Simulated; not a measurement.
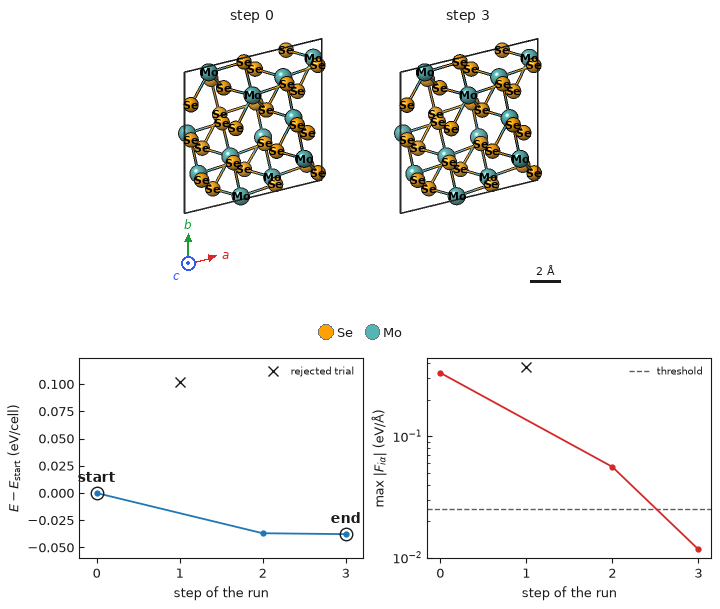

First and last geometry of a relaxation of a defect cell of composition Mo₄Se₉ (cell charge −1), with the history of the run. Style: ball-and-stick. Shown: the cell of the calculation, along the c axis.

Case: Se on a Mo site (a), charge -1, atoms relaxed at the host's cell.

Theory: DFT PBE, scalar-relativistic, plane waves, PAW. Settings: plane-wave cutoff 420 eV; k-point mesh 2 × 2 × 2; occupations gaussian; smearing width 0.01 eV; mesh shifted by (0.5, 0.5, 0.5); collinear spin; atoms relaxed in a fixed cell; force threshold 0.025 eV/Å; at most 45 steps.

**Read the history and describe the run.**

It converged. The largest moves, 0.033 Å, are those of Se atoms. By element the largest moves are Se 0.033 Å, Mo 0.011 Å. The lattice vectors keep their values. Among the contacts that change: Mo–Se 2.539 → 2.561 Å, Mo–Se 2.548 → 2.542 Å. The energy falls by 37.7 meV per cell of the calculation in 2 accepted moves (3 points after the start). Largest force component: 0.33 eV/Å at the start, 0.012 eV/Å at the end. The line search rejected the trial step at point 1 of the run, counted from 0. Cost: 5.9 min on 4 threads of AMD EPYC 7B13 (Zen 3), on a shared host, peak memory 5.9 GiB.

Limits of the set-up: the cell is charged, on a uniform background, and energies carry no finite-size correction.
